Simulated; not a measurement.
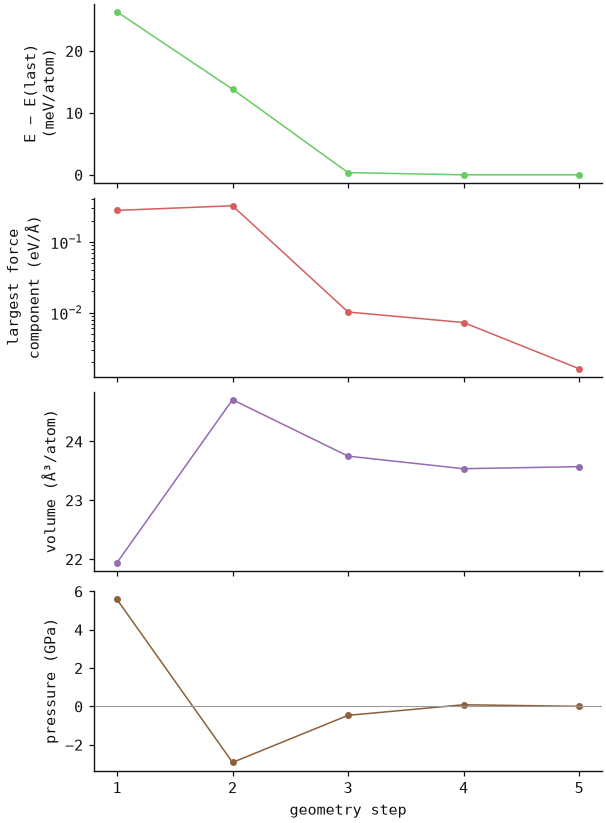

History of a geometry optimisation. Atoms and cell relax. A closing SCF on a freshly chosen basis isn't drawn.

- system: YbIn₅Rh (P4/mmm, 7 atoms in the cell)
- method: unnamed code, DFT, PAW plane waves, PBE; cutoff 420 eV, 5×5×3 k-mesh, Methfessel–Paxton smearing of 0.0839 eV, collinear spins

Q: How did the optimisation end?

A: The optimisation met its thresholds at geometry 5, counting the start as the first. The energy fell by about 26 meV/atom from the first step to the last. The largest force component goes from about 0.28 eV/Å at the start to 1.6 × 10⁻³ eV/Å at the end.

Q: Was the starting cell too large or too small?

A: The volume grows from 21.9 to 23.6 Å³ per atom (+7 %), overshooting to 24.7 at step 2, as the pressure goes from 5.6 GPa to about 0 GPa. The start was compressed.

The run behind this (7 atoms in its input) took 56 s of wall time on 2 threads of Arm Neoverse V2. The host was shared, so the time is rough. The program was a development build.
